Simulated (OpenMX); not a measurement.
# PbO: 7 runs along one coordinate

System: PbO (4 atoms in the cell).
Method: Kohn-Sham DFT of a periodic cell, LDA, OpenMX 2013 LDA set, no spin polarisation (OpenMX 3.8.5).

The 7 runs differ only in the geometry, by an even scaling of the cell at fixed fractional positions. The structure derives from an entry of the Crystallography Open Database.

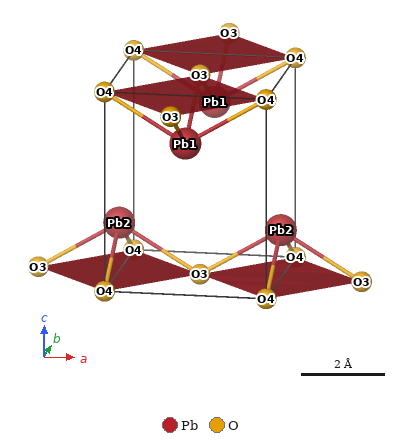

Figure 1. The structure of run 4 (polyhedral view of the cell of the calculation, seen slightly off an axis; polyhedra are completed across the faces of the cell; atoms are numbered from 1 in the order of the input). An atom can appear more than once, as a periodic image.

**Input of run 4**
```
System.CurrrentDirectory             ./
System.Name                          PbO
DATA.PATH                            ./DFT_DATA13
level.of.stdout                      1
level.of.fileout                     0
Species.Number                       2
<Definition.of.Atomic.Species
  Pb  Pb8.0-s3p2d2f1         Pb_CA13
  O   O6.0-s2p2d1            O_CA13
Definition.of.Atomic.Species>

Atoms.Number                         4
Atoms.SpeciesAndCoordinates.Unit     FRAC
<Atoms.SpeciesAndCoordinates
    1  Pb    0.5000000000    0.0000000000    0.7600000000   7.000  7.000
    2  Pb    0.0000000000    0.5000000000    0.2400000000   7.000  7.000
    3  O     0.5000000000    0.5000000000    0.0000000000   3.000  3.000
    4  O     0.0000000000    0.0000000000    0.0000000000   3.000  3.000
Atoms.SpeciesAndCoordinates>

Atoms.UnitVectors.Unit               Ang
<Atoms.UnitVectors
     3.9900000000    0.0000000000    0.0000000000
     0.0000000000    3.9900000000    0.0000000000
     0.0000000000    0.0000000000    5.0100000000
Atoms.UnitVectors>

scf.XcType                           LDA
scf.SpinPolarization                 off
scf.ElectronicTemperature            580.226
scf.energycutoff                     500.0
scf.maxIter                          100
scf.EigenvalueSolver                 band
scf.Kgrid                            7 7 7
scf.Mixing.Type                      rmm-diisk
scf.Init.Mixing.Weight               0.05
scf.Min.Mixing.Weight                0.001
scf.Max.Mixing.Weight                0.3
scf.Mixing.History                   25
scf.Mixing.StartPulay                8
scf.criterion                        1.0e-8
scf.stress.tensor                    on
MD.Type                              nomd
Band.dispersion                      on
Band.Nkpath                          9
<Band.kpath
   13   0.000000  0.000000  0.000000    0.000000  0.500000  0.000000  G X
   13   0.000000  0.500000  0.000000    0.500000  0.500000  0.000000  X M
   18   0.500000  0.500000  0.000000    0.000000  0.000000  0.000000  M G
   10   0.000000  0.000000  0.000000    0.000000  0.000000  0.500000  G Z
   13   0.000000  0.000000  0.500000    0.000000  0.500000  0.500000  Z R
   13   0.000000  0.500000  0.500000    0.500000  0.500000  0.500000  R A
   18   0.500000  0.500000  0.500000    0.000000  0.000000  0.500000  A Z
   10   0.000000  0.500000  0.000000    0.000000  0.500000  0.500000  X R
   10   0.500000  0.500000  0.000000    0.500000  0.500000  0.500000  M A
Band.kpath>
```

Command:
```bash
openmx PbO.dat -nt 1 > PbO.std
```

Run 5 has the same physical settings and fractional positions; its lattice vectors (Å) are:
```
   4.016425    0.000000    0.000000
   0.000000    4.016425    0.000000
   0.000000    0.000000    5.043180
```

**Results, with one run withheld**

```tsv
run	volume per atom (Å³)	free energy per atom, from the lowest run given (meV)	gap on the mesh (eV)
1	18.744	7.11	1.19
2	19.142	1.10	1.23
3	19.541	0.00	1.27
4	19.940	3.29	1.30
5	20.339	?	?
6	20.738	21.23	1.35
7	21.136	35.07	1.37
```

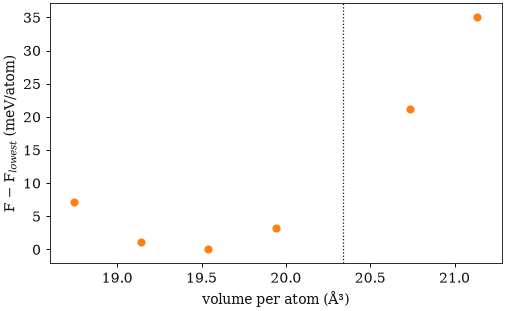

Figure 2. Free energy per atom of the runs given; the dotted line marks run 5.

Fit the runs given and predict run 5.

A cubic polynomial in V^(−2/3) (the Birch–Murnaghan form), fitted to the 6 runs given, misses them by at most 0.01 meV per atom. With x = V^(−2/3) − 0.13643 Å⁻², it reads F = 2.1226 − 2390.5 x + 6.2468e+05 x² + 1.0712e+06 x³ (meV per atom). At run 5 it gives 10.50 meV per atom, and the run itself gives 10.52. The fit has its minimum at 19.436 Å³ per atom, where V d²F/dV² gives 88.5 GPa. Cell shape and fractional positions are held, so this is the stiffness under even scaling; the relaxed bulk modulus wasn't computed and can be far lower in a crystal of layers, chains or molecules like this one. The gap on the mesh goes, without turning, from 1.19 eV in run 1 to 1.37 eV in run 7; run 5 has 1.33 eV. These are gaps of this functional on this mesh, which can miss the band edges; they aren't the measured gap.

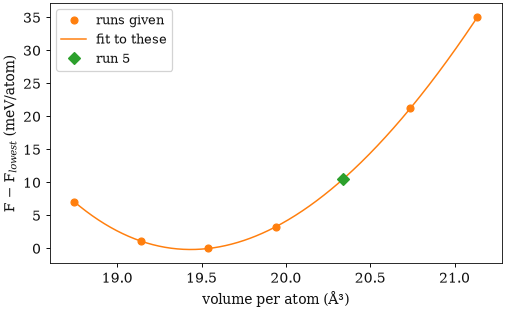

Figure 3. The fit and the withheld run.

**Some lines of the output (run 5)**
```
[...]
  Cell_Volume =    549.009925781762 (Bohr^3)
        Total energy (Hartree) at MD = 1
   kloop=0
   kloop=1
   kloop=171
```

Notes: Points of doubt noted for this run: few d functions beyond semicore. Spin–orbit coupling is left out, which matters for Pb. With a small basis of atomic orbitals these values can differ much from converged plane-wave results.

Wall times with 4 atoms in the input: LDA single point (6 runs), 3.7 to 4.6 min each; LDA band structure, 4.5 min. They ran on one thread of Arm Neoverse V2. This isn't a like-for-like benchmark. The hosts were shared with other jobs, which can slow a run.
